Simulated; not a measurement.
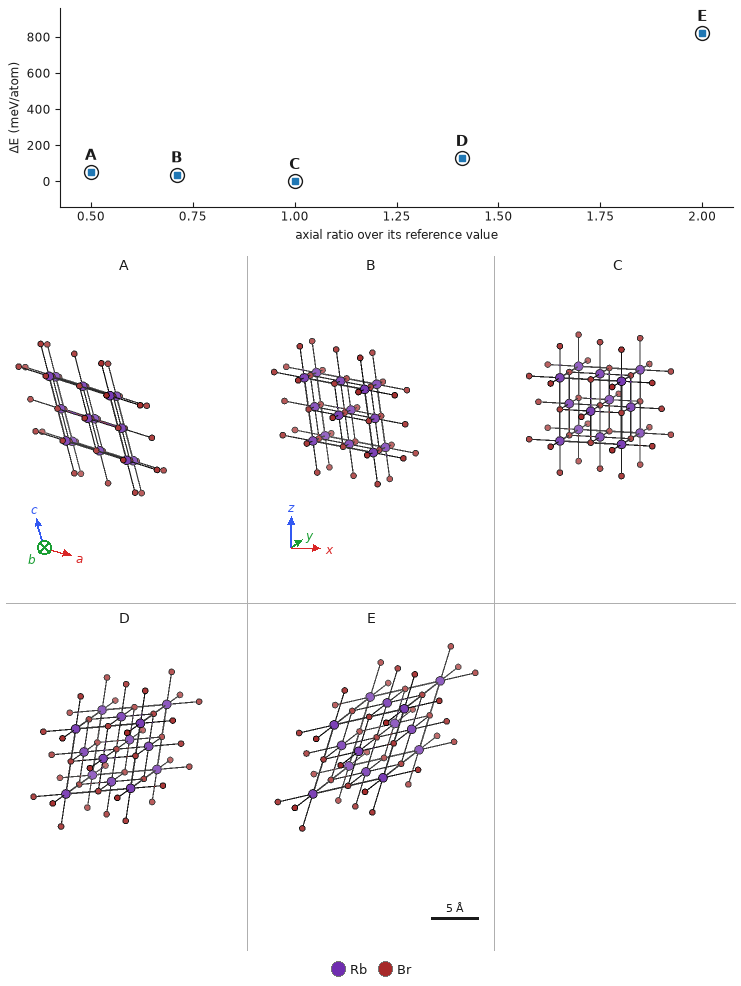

Energy scan for solid RbBr (Fm-3m), in which the ratio of the cell's length along [111] to its lengths across, counted as 1 for the reference, is changed at fixed volume (a trigonal path), with the atoms kept at their fractional coordinates. x, y and z are the Cartesian axes of the input. The lettered frames are marked on the plot. Style: ball-and-stick. Shown: the conventional cell (4 times the calculation's cell), slightly off an axis. Lengths and directions refer to the drawn axes.

Theory: DFT r2SCAN, scalar-relativistic, plane waves, PAW. (plane-wave cutoff 500 eV; k-point mesh 6 × 6 × 6; occupations gaussian; smearing width 0.05 eV; no spin polarisation). Energies (free energies at the smearing named) are counted from the cell as listed in its source, which wasn't relaxed.

> Read off the main features of the energy profile.

The lowest computed point lies at the relative ratio 1.00 (0 meV/atom). At the ends of the scan the energy is 51 meV/atom (0.50) and 820 meV/atom (2.00). The distortion takes the space group from Fm-3m to R-3m, except for Pm-3m at 0.50. At the relative ratio 2.00 the cell of the drawing goes a 6.855 → 7.694 Å, b 6.855 → 7.694 Å, c 6.855 → 7.694 Å, α 90.0° → 60.0°, β 90.0° → 60.0°, γ 90.0° → 60.0°.

The computed points:

```csv
axial ratio over its reference value,ΔE (meV/atom)
0.50,51
0.71,37
1.00,0
1.41,128
2.00,820
```

Timing: 5 of the runs behind this (r2SCAN single point; inputs of 2 atoms) needed 4 to 7.2 s of wall time each (median 5.6 s), on one thread (processor not recorded). Launch command: `dft run input.yaml --threads 1 --pin off --max-ram 1228MiB --backend cpu --events-out ev --progress --plain --runs-dir out`. The program was a development build.
